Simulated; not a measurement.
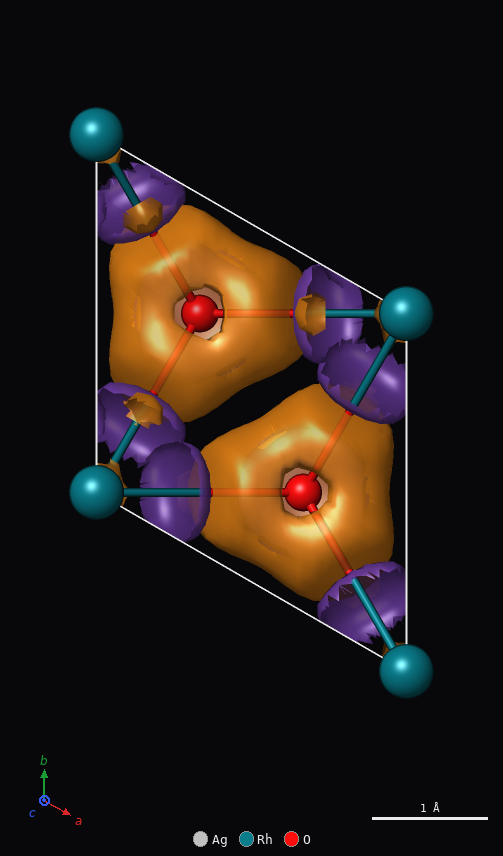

Figure. AgRhO₂. Bonding charge density, ρ(crystal) − Σ ρ(neutral atoms): orange surfaces at +0.06 and purple ones at −0.06 e/Å³, in the conventional cell seen along the c axis (the regions close to the nuclei are left out). Cores are masked to 0.9 Å (Ag), 0.9 Å (Rh) and 0.6 Å (O).

Space group P6_3/mmc; the calculation finds a residual pressure of about −3 GPa at this fixed cell. The cell comes from a database of computed structures, not from a measurement.

Computed with an electronic-structure code, DFT PBE, scalar-relativistic, plane waves, PAW.

The plotted fields are those of the smooth pseudo-waves, so they aren't physical inside the PAW spheres.

Question: Where does charge go when the atoms form this crystal?

Answer: O–Rh (2.07 Å): Δρ is −0.08 e/Å³ at the midpoint (close to a masked core, so read it with care).
- Ag–O (2.15 Å): Δρ is −0.008 e/Å³ at the midpoint (close to a masked core, so read it with care).
- Ag–Ag (3.12 Å): Δρ is +0.014 e/Å³ at the midpoint.
- Rh–Rh (3.12 Å): Δρ is −0.015 e/Å³ at the midpoint.
- Over the whole cell, outside the masked cores, the largest gain lies at the edge of the masked core of O, and the largest loss lies at the edge of the masked core of Rh.
- In all about 0.27 e an atom is rearranged against the free atoms.
- Bader charges: Ag +0.47, Rh +1.29 and O −0.88 e.

Question: Metal or insulator at this level?

Answer: It is gapped, with a Kohn–Sham gap of 0.44 eV at the computed k-points.

The run behind this (8 atoms in its input) needed 1.8 min of wall time on one thread of Arm Neoverse N1, with a peak memory of 0.52 GiB. Command: `dft run input.yaml --threads 1 --pin off --max-ram 3072MiB --backend cpu --events-out ev --progress --plain --runs-dir out`. The host was shared, so the time is rough. The program was a development build.
